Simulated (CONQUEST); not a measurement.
## CdI2: 7 runs along one coordinate

System: CdI2 (P-3m1, 6 atoms in the cell).
Method: Kohn-Sham DFT of a periodic cell, PBEsol, PseudoDojo NC PBEsol, no spin polarisation (CONQUEST 1.3).

The 7 runs differ only in the geometry, by an even scaling of the cell at fixed fractional positions. The structure derives from an entry of the Crystallography Open Database.

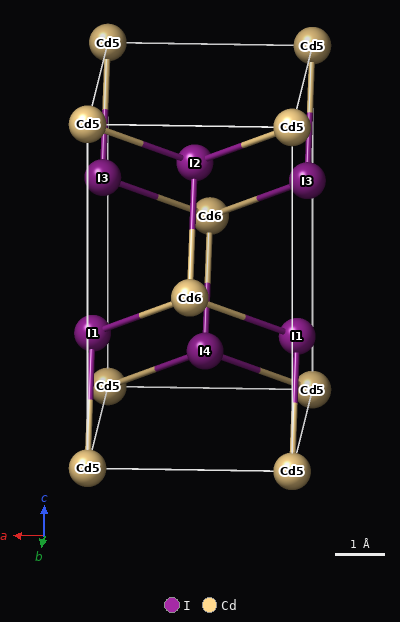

Figure 1. The structure of run 4 (ball-and-stick view of the cell of the calculation, seen at an oblique angle; atoms are numbered from 1 in the order of the input). An atom can appear more than once, as a periodic image.

### Input of run 4
```
IO.Title CdI2
IO.Coordinates coords.dat
IO.FractionalAtomicCoords T
IO.Iprint 2
IO.Iprint_init 1
General.NumberOfSpecies 2
General.PseudopotentialType hamann
AtomMove.TypeOfRun static
AtomMove.FullStress T
Grid.PointsAlongX 40
Grid.PointsAlongY 64
Grid.PointsAlongZ 72
DM.SolutionMethod diagon
Diag.MPMesh T
Diag.GammaCentred T
Diag.MPMeshX 6
Diag.MPMeshY 4
Diag.MPMeshZ 4
Diag.kT 0.00183747
minE.SCTolerance 1e-6
SC.MaxIters 100
IO.AtomChargeOutput T
%block ChemicalSpeciesLabel
1 126.900 I
2 112.410 Cd
%endblock
```

Command:
```bash
OMP_NUM_THREADS=1 Conquest
```

Lattice vectors (Å) and fractional positions of run 4:
```
   4.244000    0.000000    0.000000
   0.000000    6.859000    0.000000
   0.000000    0.000000    7.350824
I   0.000000  0.750800  0.333333
I   0.500000  0.750800  0.833333
I   0.000000  0.249200  0.666667
I   0.500000  0.249200  0.166667
Cd  0.000000  0.000000  0.000000
Cd  0.500000  0.000000  0.500000
```

Run 3 has the same physical settings and fractional positions; its lattice vectors (Å) are:
```
   4.215516    0.000000    0.000000
   0.000000    6.812965    0.000000
   0.000000    0.000000    7.301488
```

### Results, with one run withheld

```csv
run,volume per atom (Å³),"free energy per atom, from the lowest run given (meV)",pressure (GPa),gap on the mesh (eV)
1,33.523,13.83,2.37,2.43
2,34.237,5.56,1.40,2.42
3,34.950,?,?,?
4,35.663,0.00,−0.09,2.38
5,36.377,1.90,−0.74,2.36
6,37.090,6.60,−1.33,2.34
7,37.803,13.69,−1.85,2.31
```

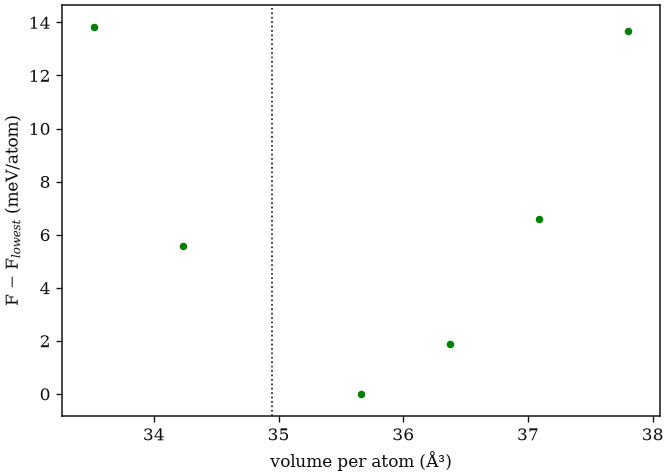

Figure 2. Free energy per atom of the runs given; the dotted line marks run 3.

Estimate the energy of run 3 from the others.

A cubic polynomial in V^(−2/3) (the Birch–Murnaghan form), fitted to the 6 runs given, misses them by at most 0.02 meV per atom. With x = V^(−2/3) − 0.09218 Å⁻², it reads F = 0.043196 − 619.4 x + 1.0059e+06 x² + 2.1131e+06 x³ (meV per atom). At run 3 it gives 1.08 meV per atom, and the run itself gives 1.09. The slope of the fit gives a pressure −dF/dV of 0.61 GPa there, and the run prints 0.61 GPa. The fit has its minimum at 35.553 Å³ per atom, where V d²F/dV² gives 34.5 GPa. Cell shape and fractional positions are held, so this is the stiffness under even scaling; the relaxed bulk modulus wasn't computed and can be far lower in a crystal of layers, chains or molecules like this one. The gap on the mesh goes, without turning, from 2.43 eV in run 1 to 2.31 eV in run 7; run 3 has 2.40 eV. These are gaps of this functional on this mesh, which can miss the band edges; they aren't the measured gap.

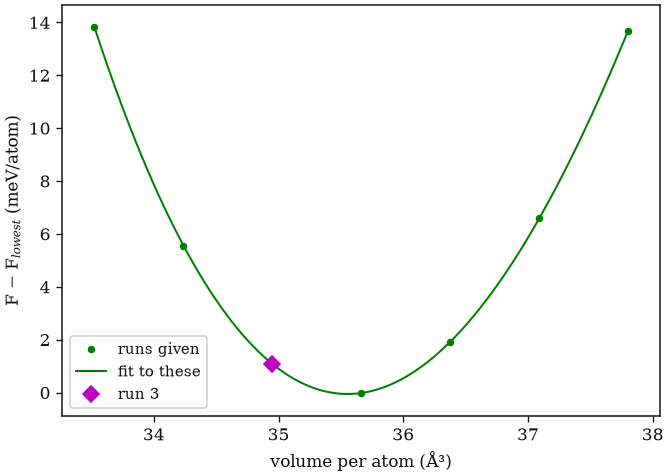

Figure 3. The fit and the withheld run.

### Some lines of the output (run 3)
```
[...]
      Using Fermi-Dirac smearing
          DFT Total Energy                 :      -402.245931182756124 Ha
          DFT Total Energy                 :      -402.280066369397787 Ha
          DFT Total Energy                 :      -402.297867182267964 Ha
          DFT Total Energy                 :      -402.297929370249335 Ha
          DFT Total Energy                 :      -402.298389994131071 Ha
          DFT Total Energy                 :      -402.298392082461191 Ha
      |* DFT total energy        =      -402.298392082461191 Ha
    force: Average pressure:      0.61413139 GPa
```

Notes: With a small basis of atomic orbitals these values can differ much from converged plane-wave results.

Run times: 7 timed runs behind this (PBEsol equation of state) needed 68 to 75 s of wall time each (median 73 s), on one thread of Intel Xeon at 2.5 GHz (Skylake/Cascade Lake). The hosts were shared with other jobs.
